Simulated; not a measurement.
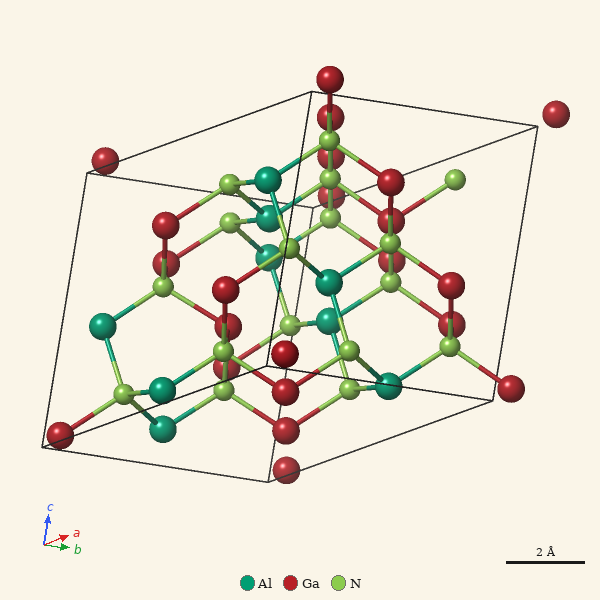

View from a general direction, drawn as a ball-and-stick model. The supercell is drawn as a box. The host is AlGaN2, in a cell of 36 sites, and the cell is neutral.

How does this supercell depart from the perfect host?

Answer. A nitrogen vacancy. Around the empty site lie three Al and one Ga at about 1.9 Å.

Calculation details: DFT PBE, scalar-relativistic, plane waves, PAW; plane waves up to 420 eV, the zone sampled with 2×2×2 points, Gaussian smearing of 0.01 eV, collinear spins.

Does the calculation give a net moment?

Answer. Yes, a net moment of 1.0 μB per cell in this solution.

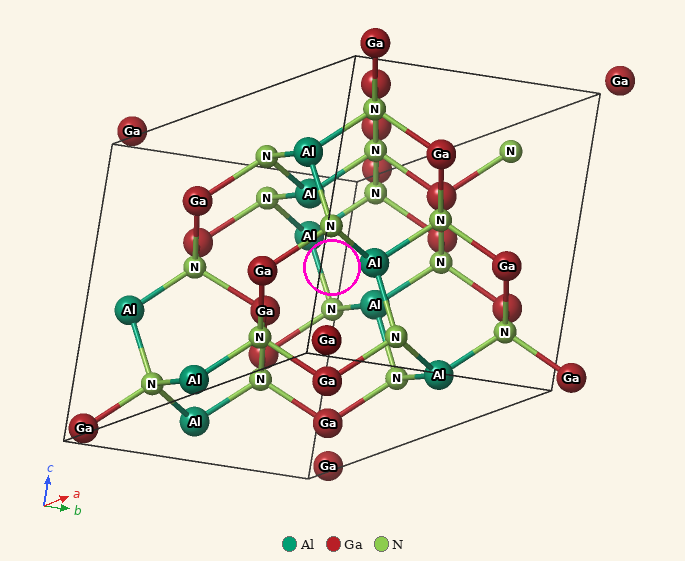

The same cell with a ring at the defect's site.

The atoms were relaxed in the host's cell with the program, DFT PBE, scalar-relativistic, plane waves, PAW.

Cost: a run of the PBE relaxation behind this (35 atoms in its input) took 54 s of wall time on 4 threads of Arm Neoverse V2, with a peak memory of 1.4 GiB. The machine was shared with other jobs. The program was a development build.
